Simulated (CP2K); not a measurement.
**Energy of KF along an even scaling of the cell**

System: KF (Fm-3m, 2 atoms in the cell).
Method: Kohn-Sham DFT of a periodic cell, PBEsol, GTH-PBE with UZH-TZVP basis, no spin polarisation (CP2K 2026.2).

The 6 runs differ only in the geometry, by an even scaling of the cell at fixed fractional positions. The structure derives from an entry of the Crystallography Open Database.

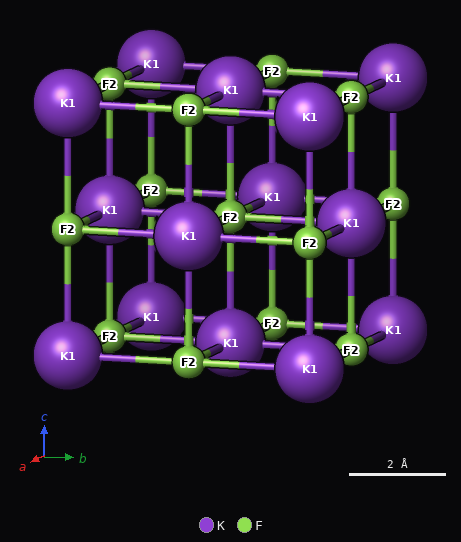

Figure 1. The structure of run 4 (ball-and-stick view of the cell 4 times as large as that of the calculation, set on its symmetry axes, seen slightly off an axis; atoms are numbered from 1 in the order of the input).

## Input of run 4
```
&GLOBAL
  PROJECT kf_eos
  RUN_TYPE ENERGY_FORCE
  PRINT_LEVEL LOW
&END GLOBAL
&FORCE_EVAL
  METHOD QS
  STRESS_TENSOR ANALYTICAL
  &DFT
    BASIS_SET_FILE_NAME BASIS_MOLOPT_UZH
    POTENTIAL_FILE_NAME POTENTIAL_UZH
    WFN_RESTART_FILE_NAME previous-RESTART.kp
    &MGRID
      CUTOFF 750
      REL_CUTOFF 60
      NGRIDS 4
    &END MGRID
    &QS
      METHOD GPW
      EPS_DEFAULT 1.0E-10
    &END QS
    &KPOINTS
      SCHEME MONKHORST-PACK 9 9 9
      GAMMA_CENTERED T
      SYMMETRY T
      SYMMETRY_BACKEND SPGLIB
    &END KPOINTS
    &SCF
      SCF_GUESS RESTART
      EPS_SCF 1.0E-6
      MAX_SCF 100
      ADDED_MOS 10
      CHOLESKY OFF
      EPS_EIGVAL 1.0E-7
      &DIAGONALIZATION ON
        ALGORITHM STANDARD
      &END DIAGONALIZATION
      &MIXING ON
        METHOD BROYDEN_MIXING
        ALPHA 0.4
        BETA 1.5
        NBUFFER 8
      &END MIXING
      &SMEAR ON
        METHOD FERMI_DIRAC
        ELECTRONIC_TEMPERATURE [K] 580.226
      &END SMEAR
    &END SCF
    &XC
      &XC_FUNCTIONAL
        &GGA_X_PBE_SOL
        &END GGA_X_PBE_SOL
        &GGA_C_PBE_SOL
        &END GGA_C_PBE_SOL
      &END XC_FUNCTIONAL
    &END XC
    &PRINT
      &KPOINTS ON
      &END KPOINTS
      &MULLIKEN ON
      &END MULLIKEN
      &MO ON
        ENERGIES T
        OCCUPATION_NUMBERS T
        &EACH
          QS_SCF 0
        &END EACH
        ADD_LAST NUMERIC
      &END MO
    &END PRINT
  &END DFT
  &SUBSYS
    &CELL
      A 3.8035908551 0.0000000000 0.0000000000
      B 1.9017954276 3.2940063061 0.0000000000
      C 1.9017954276 1.0980021021 3.1056189285
      PERIODIC XYZ
    &END CELL
    &COORD
      K   0.0000000000 0.0000000000 0.0000000000
      F   3.8035908551 2.1960042041 1.5528094643
    &END COORD
    &KIND K
      BASIS_SET TZVP-MOLOPT-PBE-GTH-q9
      POTENTIAL GTH-PBE-q9
    &END KIND
    &KIND F
      BASIS_SET TZVP-MOLOPT-PBE-GTH-q7
      POTENTIAL GTH-PBE-q7
    &END KIND
    &PRINT
      &ATOMIC_COORDINATES ON
      &END ATOMIC_COORDINATES
      &CELL ON
      &END CELL
    &END PRINT
  &END SUBSYS
  &PRINT
    &FORCES ON
    &END FORCES
    &STRESS_TENSOR ON
    &END STRESS_TENSOR
  &END PRINT
&END FORCE_EVAL
```

Command:
```bash
OMP_NUM_THREADS=1 cp2k.psmp -i kf_eos.inp -o kf_eos.out
```

Lattice vectors (Å) and fractional positions of run 4:
```
   3.803591    0.000000    0.000000
   1.901795    3.294006    0.000000
   1.901795    1.098002    3.105619
K   0.000000  0.000000  0.000000
F   0.500000  0.500000  0.500000
```

Run 5 differs from it as follows:
```diff
-      A 3.8035908551 0.0000000000 0.0000000000
-      B 1.9017954276 3.2940063061 0.0000000000
-      C 1.9017954276 1.0980021021 3.1056189285
+      A 3.8282901891 0.0000000000 0.0000000000
+      B 1.9141450946 3.3153965568 0.0000000000
+      C 1.9141450946 1.1051321856 3.1257858503
-      F   3.8035908551 2.1960042041 1.5528094643
+      F   3.8282901892 2.2102643712 1.5628929251
```

## Results, with one run withheld

```tsv
run	volume per atom (Å³)	free energy per atom, from the lowest run given (meV)	pressure (GPa)	gap on the mesh (eV)
1	17.929	4.68	1.80	6.32
2	18.311	1.41	0.97	6.21
3	18.692	0.00	0.23	6.10
4	19.455	1.95	−1.00	5.90
5	19.837	?	?	?
6	20.218	9.10	−1.97	5.72
```

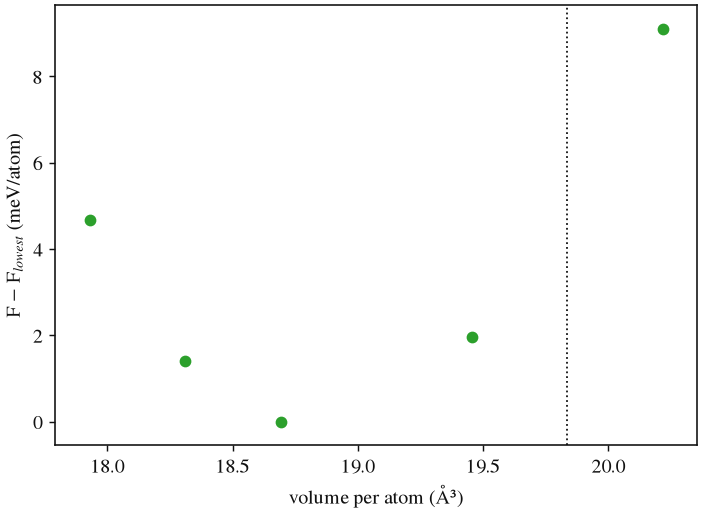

Figure 2. Free energy per atom of the runs given; the dotted line marks run 5.

What should run 5 give?

A cubic polynomial in V^(−2/3) (the Birch–Murnaghan form), fitted to the 5 runs given, misses them by under 0.01 meV per atom. With x = V^(−2/3) − 0.14098 Å⁻², it reads F = −0.064558 − 150.09 x + 2.1611e+05 x² + 7.2868e+05 x³ (meV per atom). At run 5 it gives 4.95 meV per atom, and the run itself gives 4.94. The slope of the fit gives a pressure −dF/dV of −1.51 GPa there, and the run prints −1.51 GPa. The fit has its minimum at 18.822 Å³ per atom, where V d²F/dV² gives 32.8 GPa: the bulk modulus at this level, since symmetry fixes the shape and the positions. The gap on the mesh goes, without turning, from 6.32 eV in run 1 to 5.72 eV in run 6; run 5 has 5.81 eV. These are gaps of this functional on this mesh, which can miss the band edges; they aren't the measured gap.

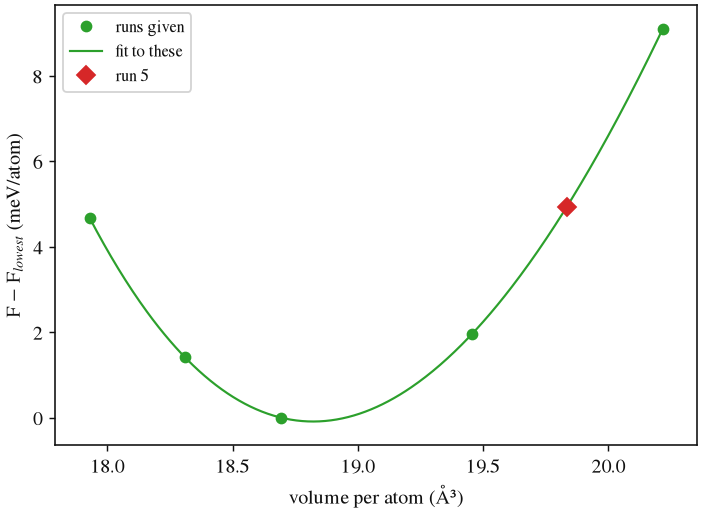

Figure 3. The fit and the withheld run.

## Some lines of the output (run 5)
```
[...]
 MO| Band gap:            0.333290 a.u.          9.069274 eV
 MO| Band gap:            0.330643 a.u.          8.997249 eV
 MO| Band gap:            0.332040 a.u.          9.035271 eV
 MO| Band gap:            0.314763 a.u.          8.565127 eV
 MO| Band gap:            0.302195 a.u.          8.223133 eV
 MO| Band gap:            0.307388 a.u.          8.364453 eV
 MO| Band gap:            0.327072 a.u.          8.900080 eV
 MO| Band gap:            0.343540 a.u.          9.348212 eV
 MO| Band gap:            0.338706 a.u.          9.216652 eV
 MO| Band gap:            0.320965 a.u.          8.733889 eV
 MO| Band gap:            0.318421 a.u.          8.664683 eV
 MO| Band gap:            0.327382 a.u.          8.908508 eV
 MO| Band gap:            0.315283 a.u.          8.579279 eV
 MO| Band gap:            0.331163 a.u.          9.011394 eV
```

Time and hardware: 6 timed runs behind this (PBEsol single point; inputs of 2 atoms) took 66 s to 1.9 min of wall time each (median 85 s), on one thread of Arm Neoverse V1. The hosts were shared, so the times are rough.
